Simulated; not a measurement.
## Electronic structure of SeO₃ in real space

Input file:

```
crystal:
  lattice:
    - [4.6457958321, 0.0, 0.0]
    - [0.0, 6.3989234365, 0.0]
    - [0.0, 0.0, 10.4844572032]
  atoms:
    - { symbol: Se, position: [0.4530176947, 0.9167416862, 0.4623521448] }
    - { symbol: Se, position: [0.5469823053, 0.4167416862, 0.0376478552] }
    - { symbol: Se, position: [0.0469823053, 0.0832583138, 0.9623521448] }
    - { symbol: Se, position: [0.9530176947, 0.5832583138, 0.5376478552] }
    - { symbol: O, position: [0.2006127332, 0.7055712958, 0.4245025464] }
    - { symbol: O, position: [0.7993872668, 0.2055712958, 0.0754974536] }
    - { symbol: O, position: [0.2993872668, 0.2944287042, 0.9245025464] }
    - { symbol: O, position: [0.7006127332, 0.7944287042, 0.5754974536] }
    - { symbol: O, position: [0.2949481585, 0.0877210146, 0.5495003873] }
    - { symbol: O, position: [0.7050518415, 0.5877210146, 0.9504996127] }
    - { symbol: O, position: [0.2050518415, 0.9122789854, 0.0495003873] }
    - { symbol: O, position: [0.7949481585, 0.4122789854, 0.4504996127] }
    - { symbol: O, position: [0.6101795813, 0.9549961628, 0.3283740425] }
    - { symbol: O, position: [0.3898204187, 0.4549961628, 0.1716259575] }
    - { symbol: O, position: [0.8898204187, 0.0450038372, 0.8283740425] }
    - { symbol: O, position: [0.1101795813, 0.5450038372, 0.6716259575] }
basis:
  ecutwfc: 420
kpoints:
  mp_grid: { grid: [6, 4, 2] }
hamiltonian:
  xc: pbe
scf:
  occupations: { method: gaussian, width: 0.02 }
output:
  forces: true
  stress: true
  eigenvalues: true
  write_density: true
  write_potential: true
  elf: true
  volumetric_format: npy
relax:
  adjacent_minimum: "off"
  f_tol: 0.01
  max_steps: 80
  cell: { stress_tol: 0.05 }
```

Run with:

```sh
dft run input.yaml --threads 1 --pin off --max-ram 2560MiB --backend cpu --events-out ev --progress --plain --runs-dir out
```

Below, planes, directions and counts refer to the conventional cell (a = 4.59 Å, b = 6.66 Å, c = 10.79 Å, α = 90.00°, β = 90.00°, γ = 90.00°).

The fields are those of the relaxed geometry.

Space group P2₁2₁2₁; a cell that goes back to a database of computed crystals (as listed there, or changed since), not necessarily the ambient phase; started from the database_19 prototype, which need not be the ambient phase.

The calculation used an electronic-structure code, DFT PBE, scalar-relativistic, plane waves, PAW.

In a PAW calculation such maps are meaningful between the atoms, not at the nuclei.

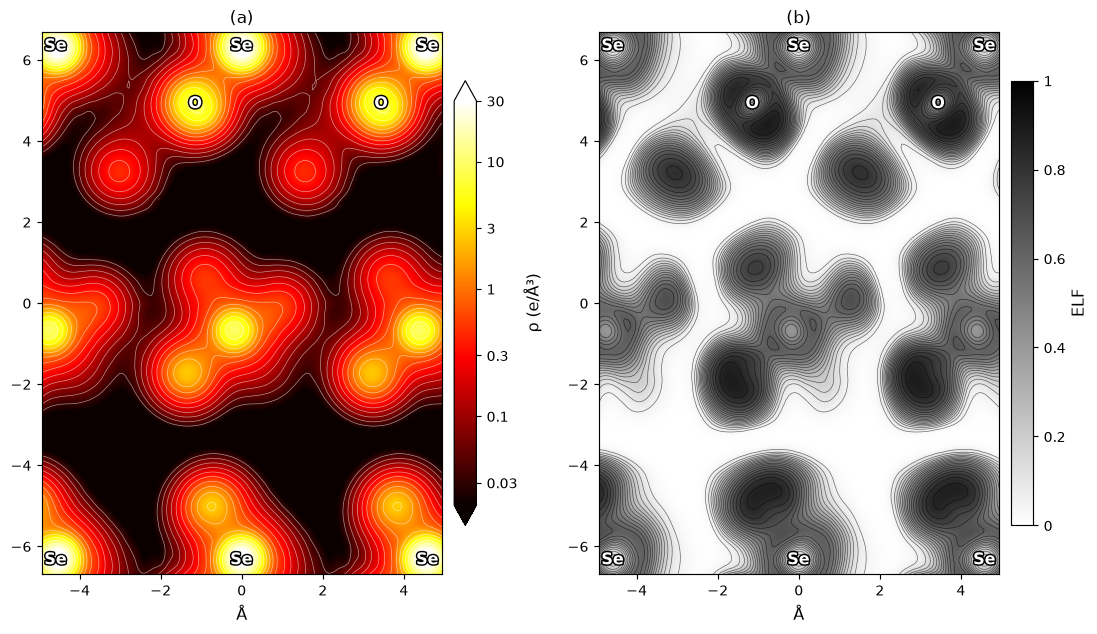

Figure 1. (a) valence electron density; (b) electron localisation function on the (011̄) plane of the conventional cell.

What does the map show?

The section cuts through Se and O sites.
Atoms just off the plane (Se, 0.4 Å away and O, 0.5 Å away) can leave unmarked features too.
Se–O (1.83 Å): ρ is about 1.1 e/Å³ halfway; the ELF peaks at about 0.75 between the atoms, as expected for a shared but strongly polarised pair.
The density dies away to nearly zero in the voids.
The ELF also peaks beside O, away from the bonds: lone-pair regions.

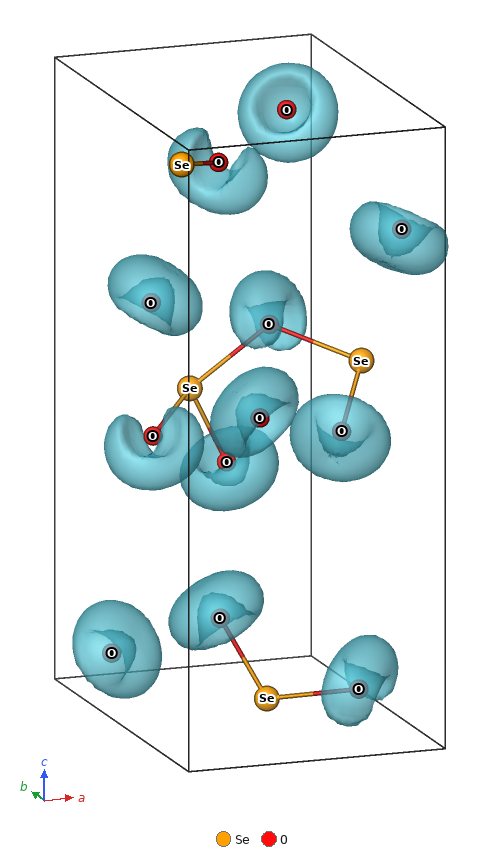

Figure 2. Isosurface of the ELF at 0.8 (cyan), seen slightly off an axis. Core shells and regions of very low density are left out. Sticks mark near contacts.

What do the ELF domains correspond to?

The ELF exceeds this value in four lobes on O, pointing away from the bonds (lone pairs, which may merge into one lobe) and eight regions wrapped around O (the valence shell of each), counted in one cell of 16 atoms. Any copies at cell faces, edges or corners count once.


Se–O (1.60 Å): the ELF peaks at about 0.70 between the atoms.

Metal or insulator at this level of theory?

It is gapped, with a Kohn–Sham gap of 2.8 eV at the computed k-points, an upper bound to the gap of this method.

Cost: the PBE cell relaxation behind this (16 atoms in its input) took 8.4 min (wall time) on one thread of Intel Xeon 6975P-C (Granite Rapids), with a peak memory of 0.84 GiB. The host was shared with other jobs. The program was a development build.
